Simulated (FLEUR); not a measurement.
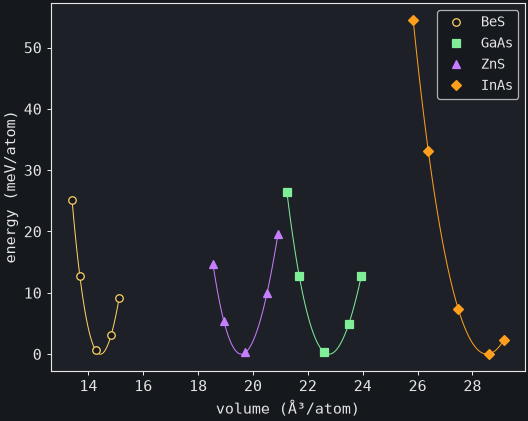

Energy against volume, with one curve for each compound, for BeS, GaAs, InAs and ZnS (all in space group F-43m (No. 216)).

Settings that differ: BeS: k mesh 9×9×9; GaAs: k mesh 8×8×8; ZnS: k mesh 9×9×9; InAs: k mesh 8×8×8.

The fitted equilibrium volumes, smallest first, are BeS 14.435, ZnS 19.578, GaAs 22.771, InAs 28.528 Å³/atom. The fitted bulk moduli, smallest first, are InAs 57.7, GaAs 72.9, ZnS 77.9, BeS 97.3 GPa.

How it was computed, with FLEUR MaX-R8.1 (later development tree): all-electron LAPW DFT, no spin polarisation; energies at scaled volumes of the given cell, shape and fractions fixed, counted from the fit's minimum, third-order Birch-Murnaghan fit. Level: r2SCAN.

- occupations: Fermi–Dirac
- smearing width: 0.05 eV
- potentials: all electron
